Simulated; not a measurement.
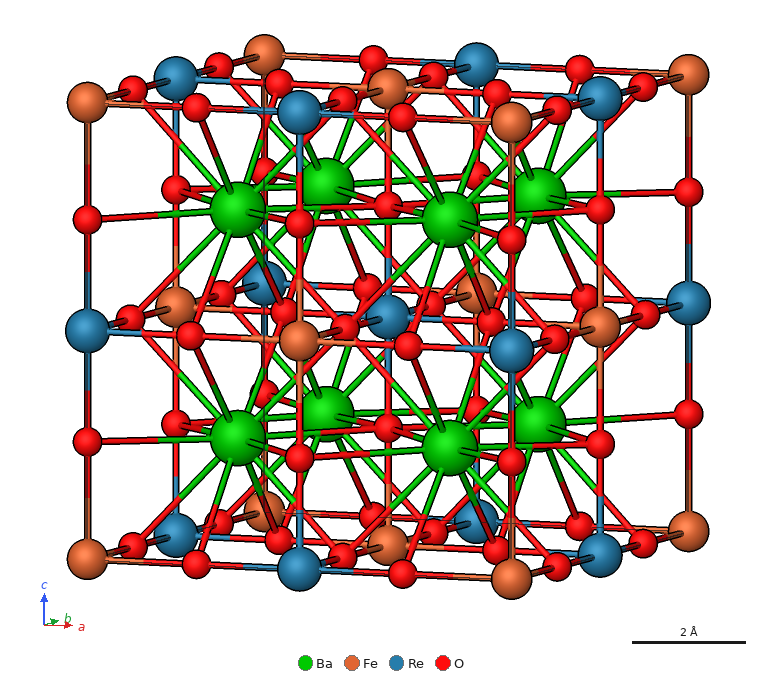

Ball-and-stick model, viewed slightly off an axis. The lines enclose the conventional unit cell; boundary atoms appear with their images.

The composition is Ba$_{2}$FeReO$_{6}$.

Structure type?

Double perovskite (elpasolite, K₂NaAlF₆ type).

Give the coordination environment of Re.

Each Re has six O in an octahedral arrangement at about 2.0 Å.

What kind of network do the bonds form?

The bonds build a three-dimensional framework.

It derives from a structure listed in the Materials Project. Earlier steps of the study may have refined or changed the cell and positions. It was the input of a calculation with the program.

The PBE+U single point behind this (10 atoms in its input) took 16 s of wall time on 2 threads of Arm Neoverse V1, with a peak memory of 0.6 GiB. The host was shared, so the time is rough. The program was a development build.
